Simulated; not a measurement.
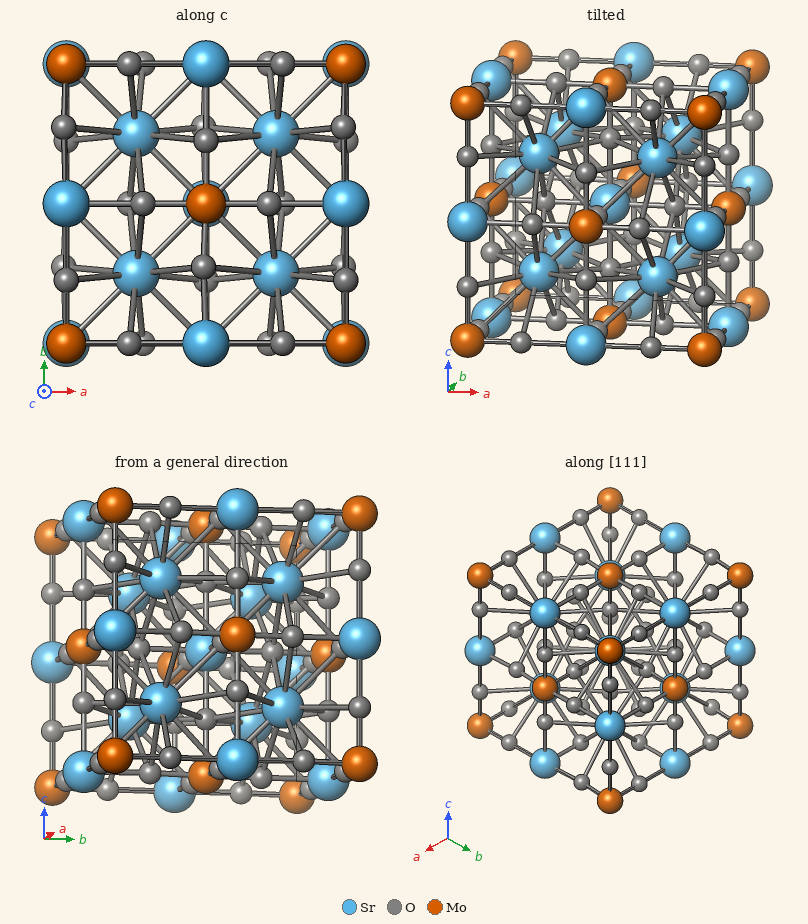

An orthographic ball-and-stick view of the structure, along the c axis, slightly off an axis, from a general direction and along [111]. The parallelepiped is the drawn cell (a repeat of the simulation cell).

Bond cut-offs: Mo–O up to 2.44 Å, O–Sr up to 3.39 Å (cut-off distances).

The composition is Sr₃MoO₆.

**What is O bonded to?**

Five Sr and one Mo in a distorted octahedral arrangement.

**How do the bonded atoms link up through the crystal?**

With all bonds counted the structure is a three-dimensional framework. Leaving out the bonds to Sr, what remains is separate MoO6 groups.

The cell started as a structure listed in the Materials Project. The cell was then strained or its atoms displaced on purpose. The program was used for an electronic-structure calculation on it.

At this level of theory the cell isn't at rest (force components up to 0.6 eV/Å), so its distances can differ from those at equilibrium, the more so the softer the solid.

Run time: the PBE single point behind this (10 atoms in its input) needed 90 s of wall time on 2 threads of Arm Neoverse N1, with a peak memory of 0.83 GiB. The host was shared, and the program was a development build.
